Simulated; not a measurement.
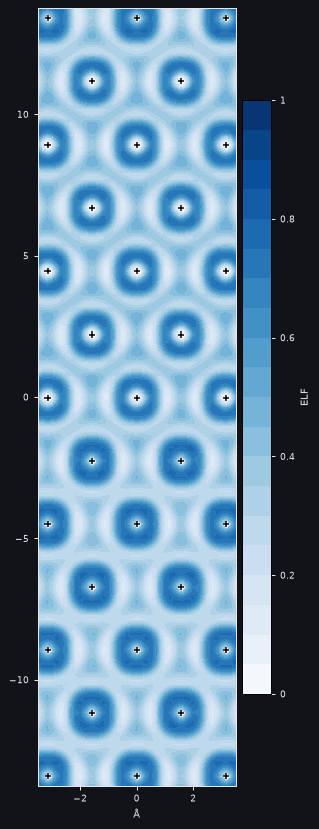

The electron localisation function on a plane through atoms (crosses mark nuclei in the plane).

The calculation used DFT r2SCAN, scalar-relativistic, plane waves, PAW.

Candidates:
A. CsCl, a = 7.02 Å, b = 7.02 Å, c = 7.02 Å, α = 90.00°, β = 90.00°, γ = 90.00°. Space group Fm-3m.
B. W, a = 3.15 Å, b = 3.15 Å, c = 3.18 Å, α = 90.01°, β = 89.99°, γ = 90.00°. Space group I4/mmm; computed pressure about 2 GPa in this cell.
C. MoW (interface cell), a = 3.15 Å, b = 3.15 Å, c = 32.79 Å, α = 125.20°, β = 54.80°, γ = 90.00°. Computed without spin polarisation.

Which system is this?

Candidate C: MoW on the (010) plane of the calculation cell, which holds Mo and W. Mo–Mo (2.73 Å): the ELF is about 0.30 at the midpoint: no localised pair shows between them. Mo–W (2.73 Å): the ELF is about 0.35 at the midpoint.

Wall times: r2SCAN single point (2 atoms), 4.6 s on one thread of Arm Neoverse V1; r2SCAN cell relaxation (2 runs), 22 s to 3.3 min each on 4 threads of AMD EPYC 7R43 (Zen 3). This isn't a like-for-like benchmark. The hosts were shared, and the program was a development build.
